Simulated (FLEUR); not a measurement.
## Energy of YbAl3 along an even scaling of the cell

System: YbAl3 (4 atoms in the cell).
Method: Kohn-Sham DFT of a periodic cell, PBEsol, all-electron, spin-polarised (FLEUR MaX-R8.1 (later development tree)).

The 7 runs differ only in the geometry, by an even scaling of the cell at fixed fractional positions. The structure derives from a Materials Project entry.

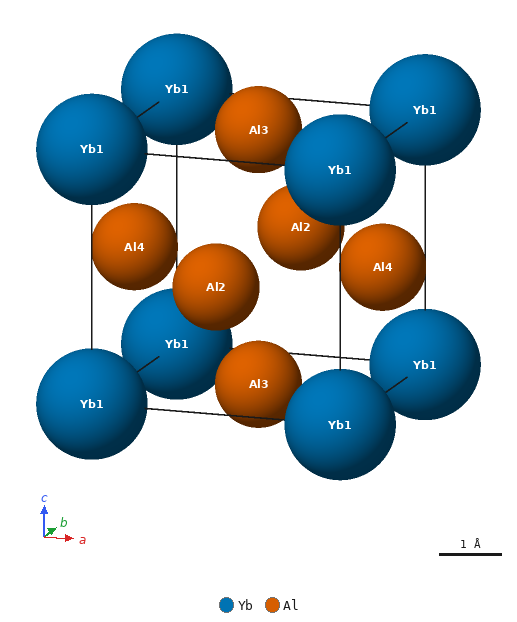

Figure 1. The structure of run 4 (spheres-only view of the cell of the calculation, seen slightly off an axis; atoms are numbered from 1 in the order of the input). An atom can appear more than once, as a periodic image.

**Input of run 4**
```
<?xml version="1.0" encoding="UTF-8" standalone="no"?>
<fleurInput fleurInputVersion="0.39">
   <comment>
      YbAl3                                                                                               
   </comment>
   <calculationSetup>
      <cutoffs Kmax="4.43" Gmax="13.7" GmaxXC="13.7" numbands="0"/>
      <scfLoop itmax="60" minDistance="0.00001" maxIterBroyd="15" imix="Anderson" alpha="0.05" precondParam="0.0" spinf="2.0" sdNocoIR="T"/>
      <coreElectrons ctail="T" frcor="F" kcrel="0" coretail_lmax="0"/>
      <xcFunctional name="PBEs" relativisticCorrections="F"/>
      <magnetism jspins="2"/>
      <soc l_soc="F" theta="0.0" phi="0.0" spav="F"/>
      <expertModes spex="0" secvar="F"/>
      <geometryOptimization l_f="T" forcealpha="1.0" forcemix="BFGS" epsdisp="0.0005" epsforce="0.0002"/>
      <ldaU l_linMix="F" mixParam="0.05" spinf="1.0"/>
   </calculationSetup>
   <cell>
      <bzIntegration valenceElectrons="57.0" mode="hist" fermiSmearingEnergy="0.00183747">
         <kPointListSelection listName="default-1"/>
         <!-- k-points included here -->
         <xi:include xmlns:xi="http://www.w3.org/2001/XInclude" href="kpts.xml"> </xi:include>
      </bzIntegration>
      <!-- symmetry operations included here -->
      <xi:include xmlns:xi="http://www.w3.org/2001/XInclude" href="sym.xml"> </xi:include>
      <bulkLattice scale="1.0">
         <bravaisMatrix>
            <row-1>    8.1108934993956581     0.0000000000000000     0.0000000000000000</row-1>
            <row-2>    0.0000000000000000     8.1108934993956581     0.0000000000000000</row-2>
            <row-3>    0.0000000000000000     0.0000000000000000     8.1108934993956581</row-3>
         </bravaisMatrix>
      </bulkLattice>
   </cell>
   <atomSpecies>
      <species name="Ytterbium 1.001" element="Yb" atomicNumber="70">
         <mtSphere radius="2.66" gridPoints="879" logIncrement="0.015"/>
         <atomicCutoffs lmax="10" lnonsphr="10"/>
         <electronConfig flipSpins="F">
            <coreConfig>(1s1/2) (2s1/2) (2p1/2) (2p3/2) (3s1/2) (3p1/2) (3p3/2) (4s1/2) (3d3/2) (3d5/2) (4p1/2) (4p3/2) (4d3/2) (4d5/2)</coreConfig>
            <valenceConfig>(5s1/2) (5p1/2) (5p3/2) (6s1/2) (4f5/2) (4f7/2)</valenceConfig>
         </electronConfig>
         <energyParameters s="6" p="5" d="5" f="4"/>
         <lo type="SCLO" l="0" n="5" eDeriv="0"/>
         <lo type="HELO" l="1" n="6" eDeriv="0"/>
         <lo type="HELO" l="1" n="6" eDeriv="1"/>
         <lo type="SCLO" l="2" n="5" eDeriv="2"/>
         <lo type="SCLO" l="3" n="4" eDeriv="2"/>
      </species>
      <species name="Aluminum (Al)" element="Al" atomicNumber="13">
         <mtSphere radius="2.21" gridPoints="753" logIncrement="0.015"/>
         <atomicCutoffs lmax="9" lnonsphr="9"/>
         <electronConfig flipSpins="F">
            <coreConfig>(1s1/2)</coreConfig>
            <valenceConfig>(2s1/2) (2p1/2) (2p3/2) (3s1/2) (3p1/2) (3p3/2)</valenceConfig>
            <stateOccupation state="(3p1/2)" spinUp="0.166667" spinDown="0.166667"/>
            <stateOccupation state="(3p3/2)" spinUp="0.333333" spinDown="0.333333"/>
         </electronConfig>
         <energyParameters s="3" p="3" d="3" f="4"/>
         <lo type="SCLO" l="0" n="2" eDeriv="0"/>
         <lo type="SCLO" l="1" n="2" eDeriv="0"/>
         <lo type="SCLO" l="2" n="3" eDeriv="2"/>
         <lo type="SCLO" l="3" n="4" eDeriv="2"/>
      </species>
   </atomSpecies>
   <atomGroups>
      <atomGroup species="Ytterbium 1.001">
         <relPos label="                   1">.0000000000 .0000000000 .0000000000</relPos>
         <force calculate="T" relaxXYZ="TTT"/>
      </atomGroup>
      <atomGroup species="Aluminum (Al)">
         <relPos label="                   2">1.000/2.000 .0000000000 1.000/2.000</relPos>
         <relPos label="                   3">1.000/2.000 1.000/2.000 .0000000000</relPos>
         <relPos label="                   4">.0000000000 1.000/2.000 1.000/2.000</relPos>
         <force calculate="T" relaxXYZ="TTT"/>
      </atomGroup>
   </atomGroups>
   <output dos="F" band="F" slice="F">
      <checks vchk="F" cdinf="F"/>
      <bandDOS minEnergy="-.5*Htr" maxEnergy="0.5*Htr" sigma="0.015" storeEVData="T"/>
      <vacuumDOS vacdos="F" integ="F" star="F" nstars="0" locx1="0.0" locy1="0.0" locx2="0.0" locy2="0.0" nstm="0" tworkf="0.0"/>
      <unfoldingBand unfoldBand="F" supercellX="1" supercellY="1" supercellZ="1"/>
      <plotting iplot="0" polar="F">
         <plot TwoD="T" vec1="  1.0  0.0  0.0" vec2="  0.0  1.0  0.0" vec3="  0.0  0.0  1.0" zero="  0.0  0.0  0.0" file="plot"/>
      </plotting>
      <chargeDensitySlicing numkpt="0" minEigenval="0.0" maxEigenval="0.0" nnne="0" pallst="F"/>
      <specialOutput eonly="F"/>
      <moessbauerParams electricFieldGradient="T" isomerShift="T" coreHyperfine="T" valenceHyperfine="T"/>
      <magneticCircularDichroism mcd="F" energyLo="-10.0" energyUp="0.0"/>
   </output>
  <!-- We include the file relax.xml here to enable relaxations (see documentation) -->
  <xi:include xmlns:xi="http://www.w3.org/2001/XInclude" href="relax.xml"> <xi:fallback/> </xi:include>
</fleurInput>
```

Command:
```bash
inpgen -f crystal.txt -profile fastHighL; mpirun -n 4 fleur_MPI -pe_per_kpt 1 -warn_only
```

Lattice vectors (Å) and fractional positions of run 4:
```
   4.292100    0.000000    0.000000
   0.000000    4.292100    0.000000
   0.000000    0.000000    4.292100
Yb  0.000000  0.000000  0.000000
Al  0.500000  0.000000  0.500000
Al  0.500000  0.500000  0.000000
Al  0.000000  0.500000  0.500000
```

Run 2 has the same physical settings and fractional positions; its lattice vectors (Å) are:
```
   4.234092    0.000000    0.000000
   0.000000    4.234092    0.000000
   0.000000    0.000000    4.234092
```

**Results, with one run withheld**

| run | volume per atom (Å³) | free energy per atom, from the lowest run given (meV) |
| --- | --- | --- |
| 1 | 18.581 | 0.00 |
| 2 | 18.977 | ? |
| 3 | 19.372 | 12.72 |
| 4 | 19.767 | 23.66 |
| 5 | 20.163 | 37.21 |
| 6 | 20.558 | 53.07 |
| 7 | 20.953 | 70.99 |

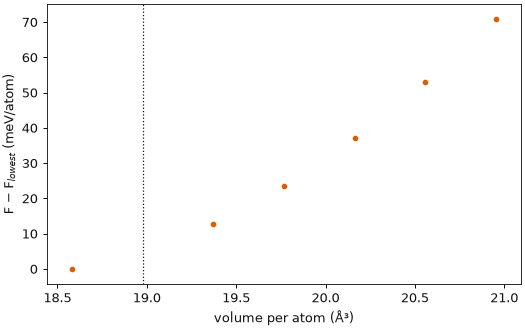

Figure 2. Free energy per atom of the runs given; the dotted line marks run 2.

Estimate the energy of run 2 from the others.

A cubic polynomial in V^(−2/3) (the Birch–Murnaghan form), fitted to the 6 runs given, misses them by at most 0.01 meV per atom. With x = V^(−2/3) − 0.13630 Å⁻², it reads F = 27.026 − 7176.8 x + 4.5248e+05 x² + 6.0201e+05 x³ (meV per atom). At run 2 it gives 4.73 meV per atom, and the run itself gives 4.72. The fit has no minimum inside this range.

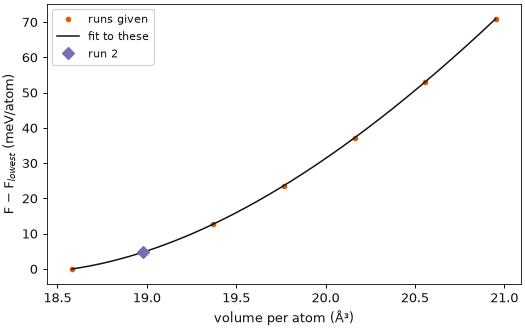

Figure 3. The fit and the withheld run.

**End of the output (run 2)**
```
[...]

 Iteration:    36   Distance:       1.25041389 me/bohr^3

 Iteration:    37   Distance:       0.67610934 me/bohr^3

 Iteration:    38   Distance:       0.70136414 me/bohr^3

 Iteration:    39   Distance:       0.07808889 me/bohr^3

 Iteration:    40   Distance:       0.08417127 me/bohr^3

 Iteration:    41   Distance:       0.06303469 me/bohr^3

 Iteration:    42   Distance:       0.06587356 me/bohr^3

 Iteration:    43   Distance:       0.00421614 me/bohr^3

 Iteration:    44   Distance:       0.00035916 me/bohr^3

 Iteration:    45   Distance:       0.00037461 me/bohr^3

 Iteration:    46   Distance:       0.00009787 me/bohr^3

 Iteration:    47   Distance:       0.00001654 me/bohr^3

 Iteration:    48   Distance:       0.00005217 me/bohr^3

 Iteration:    49   Distance:       0.00002028 me/bohr^3

 Iteration:    50   Distance:       0.00000016 me/bohr^3

 ********************************************************************
 Run finished successfully
 Stop message:
   all done
 ********************************************************************
```

Wall-clock times with 4 atoms in the input: PBEsol equation of state (6 runs), 4.1 to 5.8 min each; PBEsol single point, 5.9 min. They ran on 4 MPI ranks of Arm Neoverse N1. This isn't a like-for-like benchmark. The hosts were shared with other jobs.
